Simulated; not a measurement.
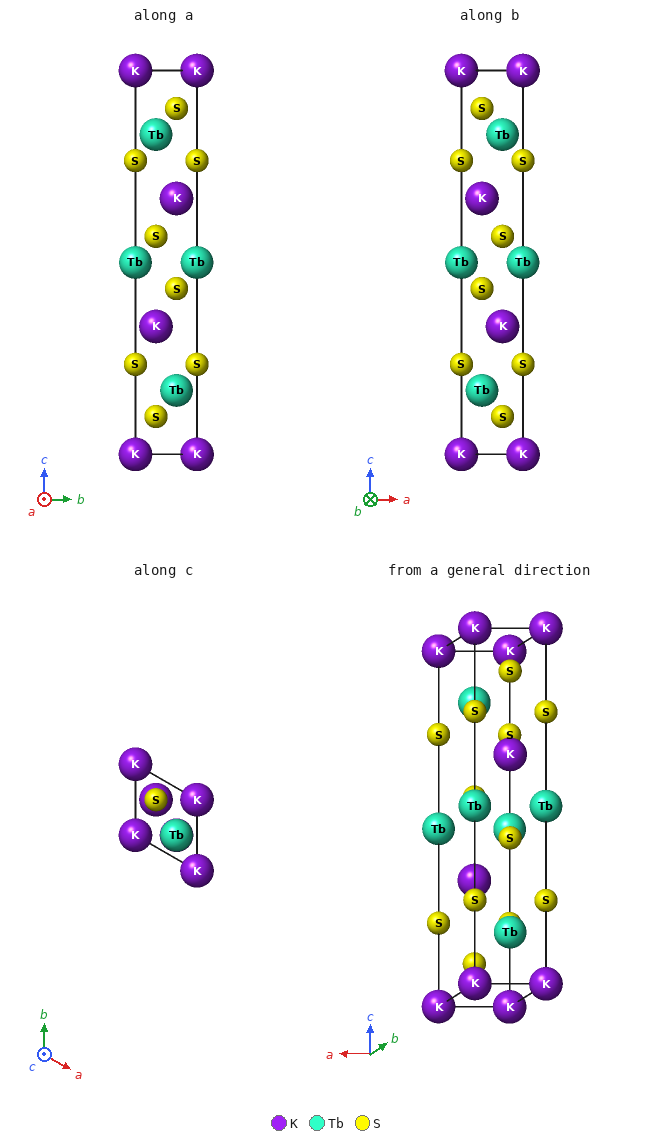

This spheres-only model is shown along the a axis, along the b axis, along the c axis and from a general direction. The conventional unit cell is outlined; an atom on or near a face, edge or corner is repeated at each equivalent position.

The lattice constants are a = 4.052 Å, b = 4.052 Å, c = 21.885 Å, α = 90.00°, β = 90.00°, γ = 120.00°.

Q: Count the atoms and give the formula.

A: KTbS2. The cell holds 3 K, 3 Tb, 6 S, counting shared atoms by their share.

Q: Space group?

A: R-3m (No. 166), with K on 3a, Tb on 3b and S on 6c.

Q: What structure family is shown?

A: Α-NaFeO₂ type.

The structure was taken from a measured structure from the Crystallography Open Database. Earlier steps of the study, as a rule a relaxation of our own, may have changed the cell and positions, so they can lie some per cent off the listed ones. The program was used for an electronic-structure calculation on it.

The run behind this (4 atoms in its input) took 1.8 min (wall time) on 2 threads of Arm Neoverse V2, with a peak memory of 0.93 GiB. The host was shared with other jobs. The program was a development build.
